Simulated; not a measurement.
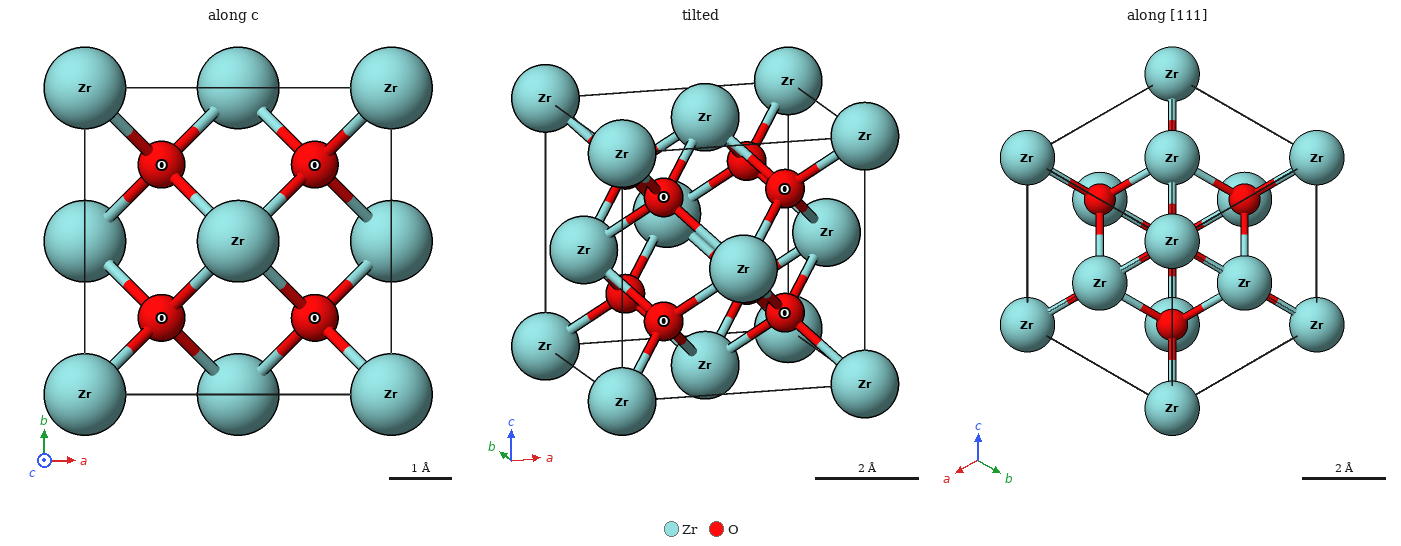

Structure drawing (ball-and-stick), viewed along the c axis, slightly off an axis and along [111]. The wireframe shows the conventional unit cell.

Question: What is the formula unit?

Answer: ZrO2. The cell holds 4 Zr, 8 O, counting shared atoms by their share.

Question: Which of the Bravais lattices applies?

Answer: Face-centred cubic.

Question: Which of the 230 space groups is it?

Answer: Fm-3m (No. 225), with Zr on 4a and O on 8c.

Question: What is the topology of the bonding, in broad terms?

Answer: The bonds build a three-dimensional framework.

It goes back to a structure as deposited in the Crystallography Open Database. The cell was then strained or its atoms displaced on purpose. The atoms were relaxed in a fixed cell with DFT, PBE, plane-wave PAW, scalar-relativistic, frozen cores.

At this level of theory the cell isn't at rest (compressed, at 21 GPa), so its distances can differ from those at equilibrium, the more so the softer the solid.

The run behind this (3 atoms in its input) took 5 s of wall time on one thread of Intel Xeon at 2.5 GHz (Skylake/Cascade Lake), with a peak memory of 0.35 GiB. The host was shared, and the program was a development build.
